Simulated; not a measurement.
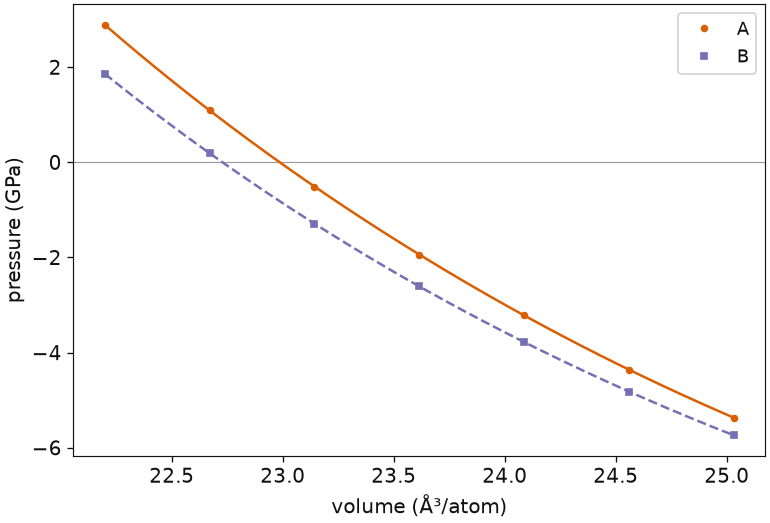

The plot gives the computed pressure against volume, with one curve for each functional, for InGaP₂ (space group R3m). The labels are replaced by letters. In alphabetical order the cases are: PBEsol; r2SCAN.

Computed with an electronic-structure code: plane-wave DFT, no spin polarisation; energies at scaled volumes of the given cell, shape and fractions fixed, counted from the fit's minimum, third-order Birch-Murnaghan fit. All runs: no spin polarisation.

k mesh 8×8×8; occupations Fermi–Dirac; smearing width 0.05 eV; potentials built-in PAW.

Question: Which letter stands for which functional?

Answer: A: r2SCAN; B: PBEsol.

Keep in mind: the atomic fractions, and in a volume scan the shape, are frozen while scaling, which makes layered, chain and framework solids too stiff.

Time and hardware: 16 timed runs behind this (inputs of 4 atoms) needed 7.2 s to 2.3 min of wall time each (median 17 s), on one thread of Intel Xeon at 2.3 GHz. The hosts were shared with other jobs. The program was a development build.
